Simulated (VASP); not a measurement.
**Energy of MgO along an even scaling of the cell**

System: MgO (2 atoms in the cell).
Method: Kohn-Sham DFT of a periodic cell, PBE, VASP PAW PBE potentials, recommended, no spin polarisation (VASP 6.6.1).

The 7 runs differ only in the geometry, by an even scaling of the cell at fixed fractional positions. The structure derives from a Materials Project entry.

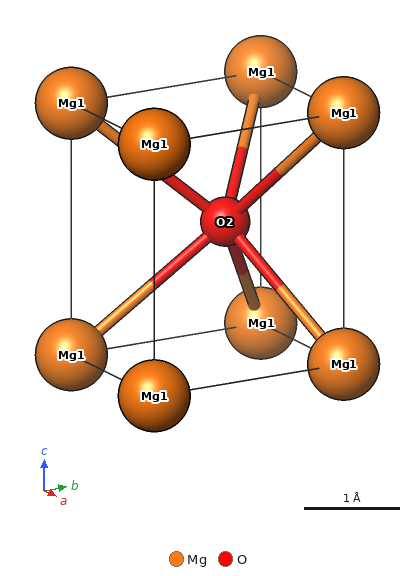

Figure 1. The structure of run 4 (ball-and-stick view of the cell of the calculation, seen slightly off an axis; atoms are numbered from 1 in the order of the input).

**INCAR of run 4**
```
ALGO = Normal
EDIFF = 1E-7
ENCUT = 520
GGA = PE
ISIF = 2
ISMEAR = -1
LASPH = T
LCHARG = F
LREAL = F
LWAVE = F
NBANDS = 11
NELM = 80
PREC = Accurate
SIGMA = 0.05
```

**KPOINTS of run 4**
```
k-points
0
Gamma
  10 10 10
```

**POSCAR of run 4**
```
MgO
1.0
    2.9380209034      0.0000000000      0.0000000000
   -1.4690104517      2.5444007392      0.0000000000
    0.0000000000      0.0000000000      2.6796800000
Mg O
1 1
Direct
    0.0000000000      0.0000000000      0.0000000000
    0.3333333333      0.6666666667      0.5000000000
```

Command:
```bash
cat potpaw_PBE.64/Mg/POTCAR potpaw_PBE.64/O/POTCAR > POTCAR
mpirun -np 1 vasp_std > vasp.out
```

Run 6 has the same physical settings and fractional positions; its lattice vectors (Å) are:
```
   2.976684    0.000000    0.000000
  -1.488342    2.577884    0.000000
   0.000000    0.000000    2.714943
```

**Results, with one run withheld**

```csv
run,volume per atom (Å³),"free energy per atom, from the lowest run given (meV)",pressure (GPa),gap on the mesh (eV)
1,9.415,15.45,9.02,3.48
2,9.615,6.20,5.45,3.32
3,9.816,1.18,2.24,3.16
4,10.016,0.00,−0.66,3.01
5,10.216,2.26,−3.28,2.86
6,10.417,?,?,?
7,10.617,15.82,−7.77,2.58
```

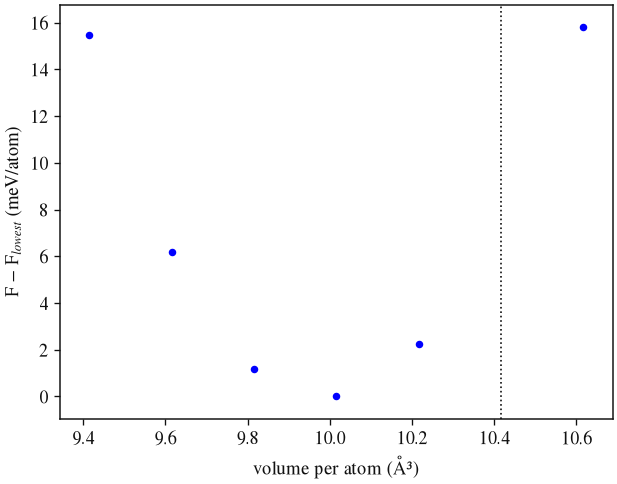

Figure 2. Free energy per atom of the runs given; the dotted line marks run 6.

What should run 6 give?

A cubic polynomial in V^(−2/3) (the Birch–Murnaghan form), fitted to the 6 runs given, misses them by under 0.01 meV per atom. With x = V^(−2/3) − 0.21636 Å⁻², it reads F = 0.036447 + 272.72 x + 2.1069e+05 x² + 89433 x³ (meV per atom). At run 6 it gives 7.65 meV per atom, and the run itself gives 7.63. The slope of the fit gives a pressure −dF/dV of −5.46 GPa there, and the run prints −5.64 GPa. The two needn't agree exactly: the fit is approximate, and the printed stress carries an error of its own. The fit has its minimum at 9.981 Å³ per atom, where V d²F/dV² gives 140 GPa. Cell shape and fractional positions are held, so this is the stiffness under even scaling; the relaxed bulk modulus wasn't computed. The gap on the mesh goes, without turning, from 3.48 eV in run 1 to 2.58 eV in run 7; run 6 has 2.72 eV. These are gaps of this functional on this mesh, which can miss the band edges; they aren't the measured gap.

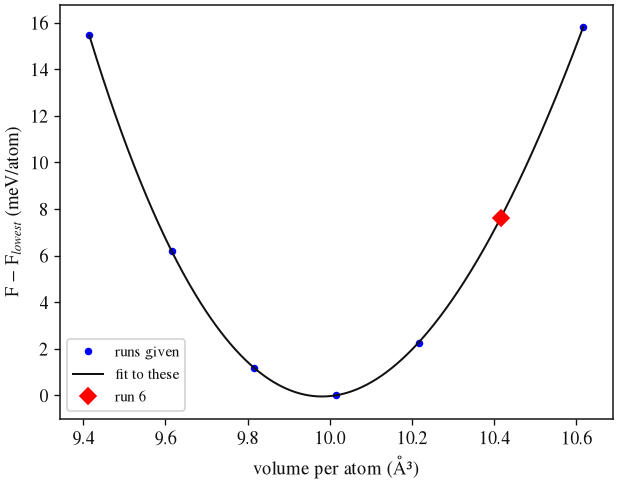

Figure 3. The fit and the withheld run.

**OSZICAR and lines of OUTCAR (run 6)**
```
N       E                     dE             d eps       ncg     rms          rms(c)
DAV:   1     0.146034807692E+02    0.14603E+02   -0.44192E+03  2120   0.631E+02
DAV:   2    -0.123164447871E+02   -0.26920E+02   -0.26115E+02  2103   0.133E+02
DAV:   3    -0.129672974344E+02   -0.65085E+00   -0.65028E+00  2198   0.183E+01
DAV:   4    -0.129689673194E+02   -0.16699E-02   -0.16699E-02  2045   0.106E+00
DAV:   5    -0.129689734105E+02   -0.60911E-05   -0.60910E-05  2190   0.627E-02    0.735E+00
DAV:   6    -0.112713423214E+02    0.16976E+01   -0.10310E+01  1875   0.168E+01    0.250E+00
DAV:   7    -0.112341352129E+02    0.37207E-01   -0.96469E-02  2004   0.252E+00    0.139E+00
DAV:   8    -0.112156222185E+02    0.18513E-01   -0.41951E-02  1905   0.215E+00    0.281E-01
DAV:   9    -0.112152966003E+02    0.32562E-03   -0.27020E-04  2234   0.122E-01    0.208E-01
DAV:  10    -0.112151657651E+02    0.13084E-03   -0.77765E-04  1924   0.221E-01    0.153E-02
DAV:  11    -0.112151639814E+02    0.17837E-05   -0.16973E-05  2103   0.255E-02    0.721E-03
DAV:  12    -0.112151648597E+02   -0.87825E-06   -0.15785E-06  2013   0.953E-03    0.476E-04
DAV:  13    -0.112151649474E+02   -0.87706E-07   -0.34022E-08  1281   0.141E-03
   1 F= -.11215165E+02 E0= -.11215165E+02  d E =-.699274E-10
[... from OUTCAR:]
  free energy    TOTEN  =       -11.21516495 eV
  energy without entropy =      -11.21516495  energy(sigma->0) =      -11.21516495
 E-fermi :   4.0378     XC(G=0): -10.5564     alpha+bet :-11.8018
  free  energy   TOTEN  =       -11.2151649474 eV
  energy  without entropy=      -11.2151649473  energy(sigma->0) =      -11.21516495
```

Wall times with 2 atoms in the input: PBE single point, 7.3 s; PBE equation of state (4 runs), 7.3 to 7.6 s each. They ran on one MPI rank of Intel Xeon Platinum 8488C (Sapphire Rapids). The times give a sense of scale, and aren't a controlled comparison. The hosts were shared, so the times are rough.
